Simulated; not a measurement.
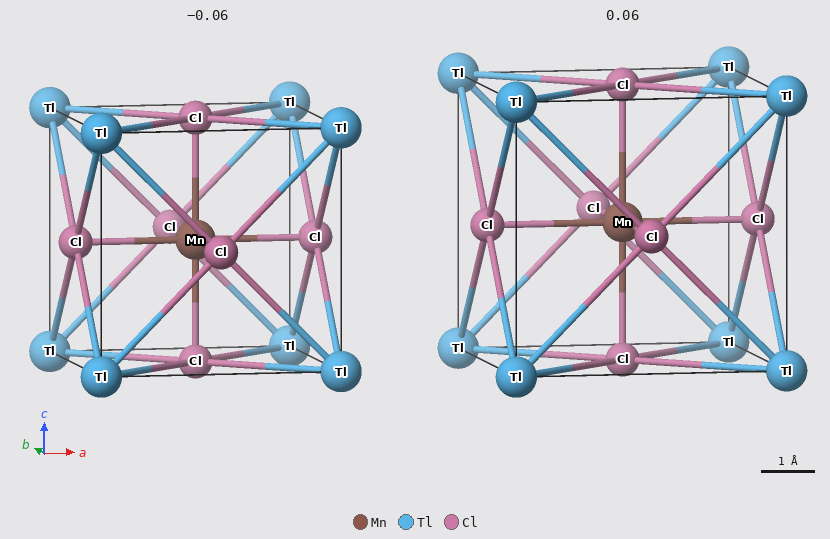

A crystal of MnTlCl3 (set up in Pm-3m), under equal strain along all axes (cell held, atoms fixed by symmetry), with energies (extrapolated to zero smearing) counted from the relaxed crystal, which is the row at zero. The picture shows the first and the last member. The picture is a ball-and-stick view of the cell of the calculation, seen slightly off an axis.

Computed with an electronic-structure code: DFT PBEsol, scalar-relativistic, plane waves, PAW. (plane-wave cutoff 420 eV; k-point mesh 6 × 6 × 6; occupations gaussian; smearing width 0.02 eV; collinear spin)

| strain | energy (meV/atom) | a (Å) |
| --- | --- | --- |
| −0.06 | 114.95 | 4.651 |
| −0.04 | 49.17 | 4.750 |
| −0.02 | 11.98 | 4.849 |
| 0.0 | 0.00 | 4.948 |
| 0.02 | ? | ? |
| 0.04 | 38.50 | 5.146 |
| 0.06 | 80.84 | 5.245 |

### Fill in the missing row.

A parabola through three neighbouring rows (0.0, 0.04, 0.06) gives, with Lagrange weights, (0.3333)(0.00) + (1.0000)(38.50) + (−0.3333)(80.84) = 11.56 meV/atom. The calculation gives 10.32 meV/atom (a = 5.047 Å). The estimate is 1.24 meV/atom too high. From the first member to the last: Cl–Tl 3.289 → 3.709 Å, Cl–Mn 2.325 → 2.622 Å.

The whole series:

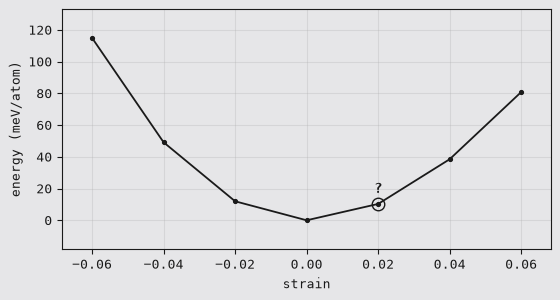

The cells carry a magnetic moment (4.3 to 4.6 μB per cell, summed over the sites, first to last member); only the order that this cell allows was tried.

Timing: 7 of the runs behind this (PBEsol single point; inputs of 5 atoms) took 13 to 20 s of wall time each (median 16 s), on one thread of Arm Neoverse V1. Launch command: `dft run input.yaml --threads 1 --pin off --max-ram 2560MiB --backend cpu --events-out ev --progress --plain --runs-dir out`. The hosts were shared, and the program was a development build.
